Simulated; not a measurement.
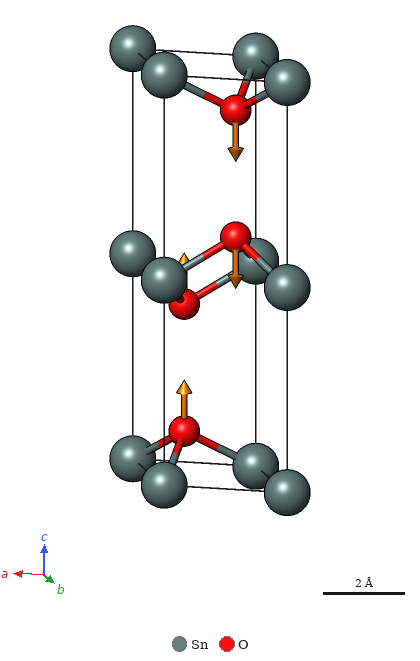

One vibrational mode of crystalline SnO2 at the zone centre. Displacements are drawn as orange arrows; their common scale and sign are arbitrary. A ball-and-stick model of the cell of the calculation, seen from a free direction.

Level of theory: DFT LDA, scalar-relativistic, plane waves, PAW. (plane-wave cutoff 420 eV; k-point mesh 12 × 12 × 4; occupations gaussian; smearing width 0.05 eV; no spin polarisation)

Frequencies are those without the non-analytic (LO–TO) term.

### What mode is this, and where does it lie in the spectrum?

This is the B₁g mode at 14.9 THz, optical level 8 of 10, counted from below (1 lower level is imaginary, so the structure is unstable), silent by symmetry (neither infrared- nor Raman-active). The Sn atoms stay at rest; all motion is along c; atoms of one kind move against one another, with no net shift of their sublattice.

Limits of the set-up: without a dispersion correction the spacing of layers or molecules that only dispersion holds together is unreliable.

The LDA phonon run behind this needed 53 s (wall time) on 2 threads of Arm Neoverse V2, with a peak memory of 0.63 GiB. Command: `dft run input.yaml --threads 2 --pin off --max-ram 5120MiB --backend cpu --events-out ev --progress --plain --runs-dir out`. The host was shared, so the time is rough. The program was a development build.
